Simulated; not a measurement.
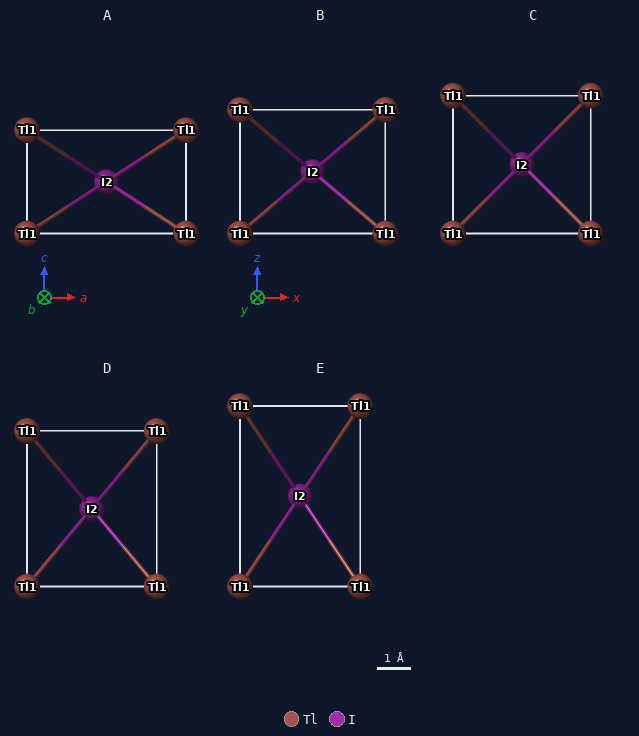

Frames of a one-coordinate scan of crystalline TlI (Pm-3m). x, y and z are the Cartesian axes of the input. Style: ball-and-stick. Shown: the cell of the calculation, along the b axis.

Method: DFT r2SCAN, scalar-relativistic, plane waves, PAW. (plane-wave cutoff 500 eV; k-point mesh 8 × 8 × 8; occupations gaussian; smearing width 0.05 eV; no spin polarisation). Energies (free energies at the smearing named) are counted from the cell as listed in its source, which wasn't relaxed.

**Which coordinate changes from frame to frame?**

The ratio of the cell's length along z to its lengths across, counted as 1 for the reference, is changed at fixed volume (a tetragonal or Bain path), with the atoms kept at their fractional coordinates. In the frames the relative ratio is 0.65 (A), 0.85 (B), 1.00 (C), 1.20 (D), 1.50 (E). Their energies are 481 meV/atom, 63 meV/atom, 0 meV/atom, 66 meV/atom, 352 meV/atom.

Timing: 13 of the runs behind this (r2SCAN single point; inputs of 2 atoms) needed 8.8 to 18 s of wall time each (median 14 s), on one thread of Arm Neoverse V1. The hosts were shared with other jobs. The program was a development build.
